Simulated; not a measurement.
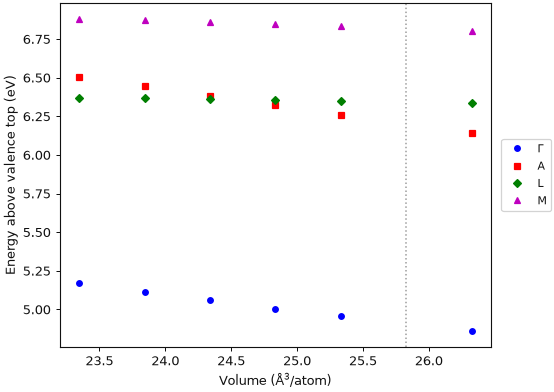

Lowest conduction level at each named k point, counted from the valence-band top at Γ. One run is left out (dotted line).

System: wurtzite LiBr, space group P6_3mc, 4 atoms in the cell. The cell is scaled at fixed shape and fractional positions. At 24.84 Å³/atom, a = 4.140 Å, c = 6.693 Å (hexagonal axes). Level of theory: PBE, built-in PAW, no spin polarisation, no spin-orbit coupling, 8×8×4 k mesh, 420 eV cutoff.

| volume | Γ (eV) | A (eV) | L (eV) | M (eV) | pressure (GPa) |
| --- | --- | --- | --- | --- | --- |
| 23.35 Å³/atom | 5.17 | 6.51 | 6.37 | 6.88 | 2.2 |
| 23.84 Å³/atom | 5.11 | 6.44 | 6.37 | 6.87 | 1.7 |
| 24.34 Å³/atom | 5.06 | 6.38 | 6.36 | 6.86 | 1.1 |
| 24.84 Å³/atom | 5.01 | 6.32 | 6.36 | 6.85 | 0.7 |
| 25.33 Å³/atom | 4.95 | 6.26 | 6.35 | 6.83 | 0.3 |
| 26.33 Å³/atom | 4.86 | 6.15 | 6.34 | 6.80 | −0.5 |

Question: What does the missing run, at 25.83 Å³/atom, give?

Answer: Fits through the other points against the logarithm of the volume give 4.91 eV at Γ, 6.20 eV at A, 6.35 eV at L and 6.82 eV at M (straight lines). The run itself gives 4.91, 6.20, 6.35 and 6.82 eV, within 0.01 eV of the estimates.

Question: Which of these conduction levels is lowest, and does that change?

Answer: The lowest is the one at Γ, over the whole range, so among these points the gap stays direct.

Question: What are the deformation potentials dE/d ln V?

Answer: Straight lines against ln V have slopes of −2.6 eV at Γ, −3.0 eV at A, −0.3 eV at L and −0.7 eV at M.

Spin-orbit coupling is left out, which matters for Br. LDA, GGA and most meta-GGA functionals understate gaps. The usual form of LiBr is rocksalt.

Time and hardware: 7 timed runs behind this (PBE single point; inputs of 4 atoms) took 1.5 to 2.3 s of wall time each (median 1.7 s), on 2 threads of Arm Neoverse V2. Launch command: `dft run input.yaml --threads 2 --pin off --max-ram 5120MiB --backend cpu --events-out ev --progress --plain --runs-dir out`. The hosts were shared, and the program was a development build.
